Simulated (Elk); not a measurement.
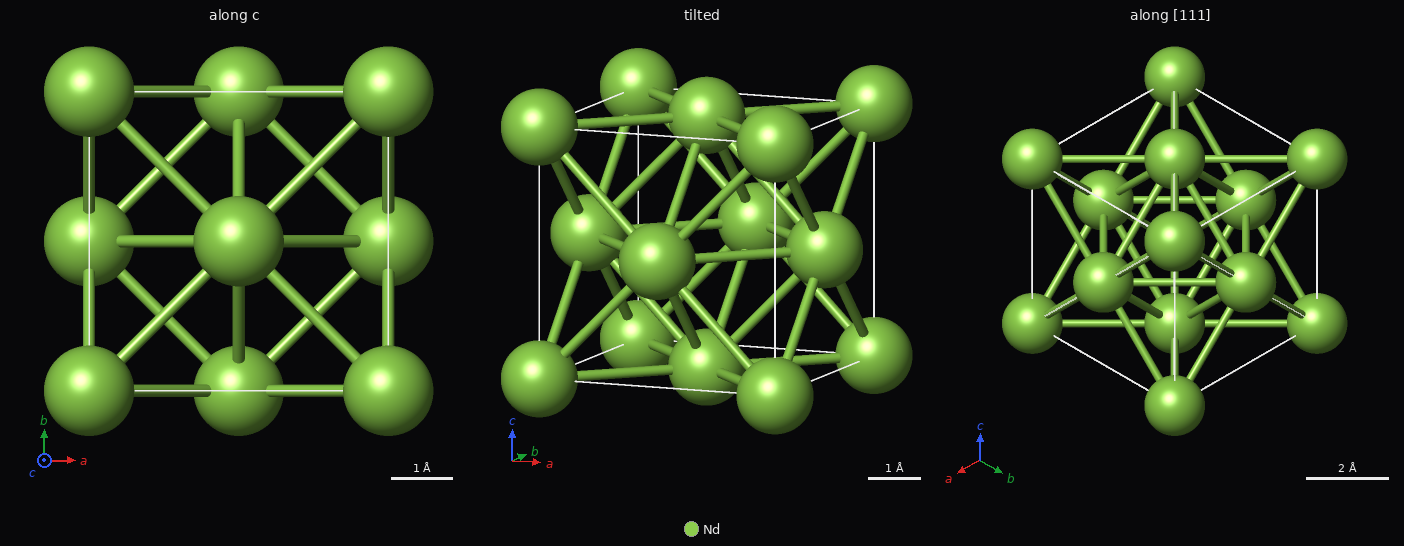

A ball-and-stick rendering, viewed along the c axis, slightly off an axis and along [111]. The conventional unit cell is drawn as a box.

Question: How many atoms does the cell contain?

Answer: 4 (neodymium), counting shared atoms by their share.

Question: What are the crystal system and the lattice centring?

Answer: Face-centred cubic.

Question: Identify the space group.

Answer: Fm-3m (No. 225), with Nd on 4a.

Question: What kind of network do the bonds form?

Answer: The bonds build a three-dimensional framework.

It goes back to a structure as deposited in the Crystallography Open Database. Earlier steps of the study may have refined or changed the cell and positions. It was set up as input for a calculation with Elk.

The Elk run behind this lasted 0.02 s of wall time on one thread (processor not recorded).
